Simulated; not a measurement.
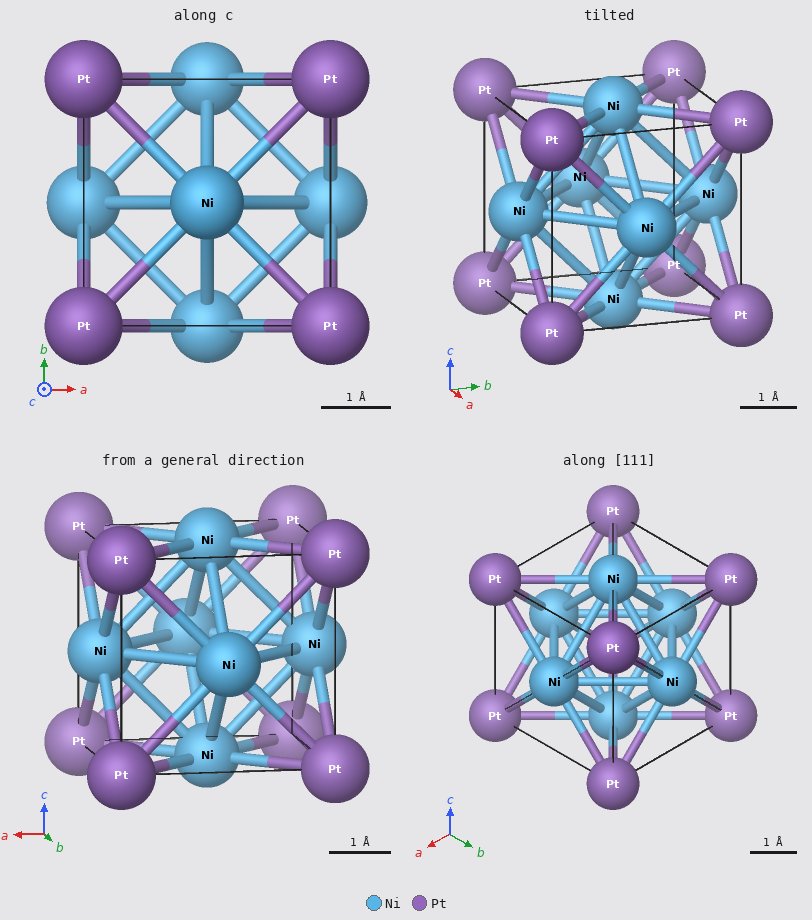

Ball-and-stick representation of a periodic structure, projected along the c axis, slightly off an axis, from a general direction and along [111]. Lines trace the edges of the conventional unit cell.

Cell parameters: a = 3.625 Å, b = 3.625 Å, c = 3.625 Å, α = 90.00°, β = 90.00°, γ = 90.00°.

> Which compound is drawn?

Ni3Pt. The cell holds 3 Ni, 1 Pt, counting shared atoms by their share.

> Give the space group.

Pm-3m (No. 221), with Ni on 3c and Pt on 1a.

> Which known structure type is this?

Cu₃Au (L1₂) type.

> What is the topology of the bonding, in broad terms?

The bonds build a three-dimensional framework.

Starting structure: a structure listed in the Materials Project. Earlier steps of the study, as a rule a relaxation of our own, may have changed the cell and positions, so they can lie some per cent off the listed ones. A calculation with the program used it as input.

At this level of theory the run's own cell isn't at rest (stretched, at -12 GPa), so its distances can differ from those at equilibrium, the more so the softer the solid.

Timing: a run of the calculation behind this (4 atoms in its input) needed 5.3 s on 2 threads of Intel Xeon Platinum 8488C (Sapphire Rapids), with a peak memory of 0.44 GiB. The host was shared, and the program was a development build.
